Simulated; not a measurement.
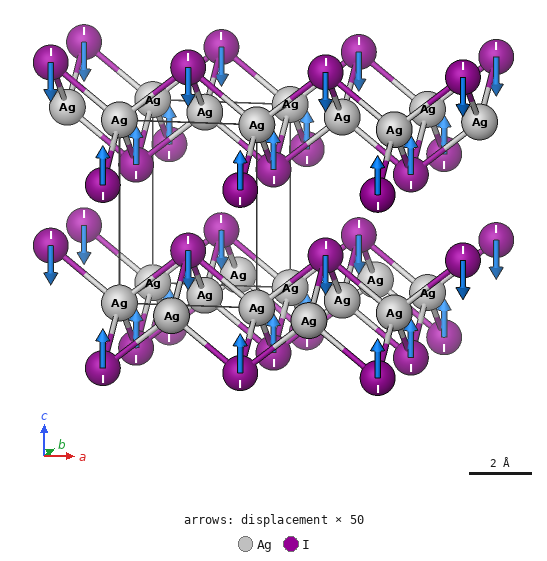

A relaxation of solid AgI (set up in P4/nmm). The starting structure is drawn; blue arrows show the displacements, magnified 50 times.

A ball-and-stick model of the cell of the calculation, repeated 2 × 1 × 1 with one cell outlined, seen slightly off an axis.

Computed with DFT PBE+D3(BJ), scalar-relativistic, plane waves, PAW; settings changed.

Input file:
```yaml
crystal:
  lattice:
    - [4.58, 0.0, 0.0]
    - [0.0, 4.58, 0.0]
    - [0.0, 0.0, 6.0]
  atoms:
    - { symbol: Ag, position: [0.0, 0.0, 0.0] }
    - { symbol: Ag, position: [0.5, 0.5, 0.0] }
    - { symbol: I, position: [0.5, 0.0, 0.3] }
    - { symbol: I, position: [0.0, 0.5, 0.7] }
basis:
  ecutwfc: 420
kpoints:
  mp_grid: { grid: [6, 6, 6] }
hamiltonian:
  xc: pbe
  dispersion: d3bj
scf:
  occupations: { method: gaussian, width: 0.02 }
  algorithm: density_mixing
output:
  forces: true
  eigenvalues: true
  stress: true
relax:
  adjacent_minimum: "off"
  f_tol: 0.01
  max_steps: 40
```

Run as
```bash
dft run input.yaml --threads 1 --pin off --max-ram 2560MiB --backend cpu --events-out ev --progress --plain --runs-dir out
```

> What happened in the run?

The energy falls by 4.2 meV per cell of the calculation in 2 accepted moves (3 points after the start). The largest force component goes from 0.15 to 0.0033 eV/Å. 1 step only repeated the SCF at the same geometry. The largest moves, 0.026 Å, are those of I3 and I4. I3 goes along −c. Ag stays in place. The cell doesn't change. Among the contacts that change: Ag1–I3 2.913 → 2.897 Å. The space group stays P4/nmm (No. 129). The run took 28 s on 1 thread of Intel(R) Xeon(R) 6975P-C (Granite Rapids) (shared host), peak memory 0.5 GiB.
